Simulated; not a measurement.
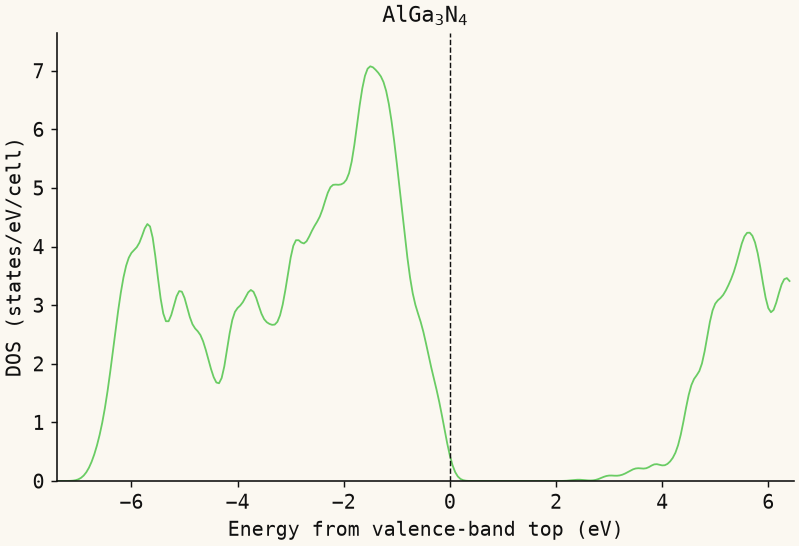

Density of states of AlGa3N4, space group Pm (No. 6), 8 atoms in the cell. Level of theory: DFT, PBE with spin-orbit coupling, plane waves, PAW, 6×8×6 k mesh. Energies are counted from the top of the valence band. The curve is built from the levels of the k mesh with Gaussians 0.3 eV wide, which also blur the band edges.

There is a gap; over the k points computed it is 2.43 eV (direct among those points). The upper group of valence states starts about 6.9 eV under the valence-band top, with a gap beneath it; it holds about 24 electrons a cell. Within the window shown, the tallest peak of the filled states lies 1.5 eV under the valence-band top, at about 7.1 states per eV and cell.

The cell is at 6 GPa in this functional.

The run behind this (8 atoms in its input) needed 72 s (wall time) on 4 threads of Arm Neoverse V1. The host was shared, so the time is rough. The program was a development build.
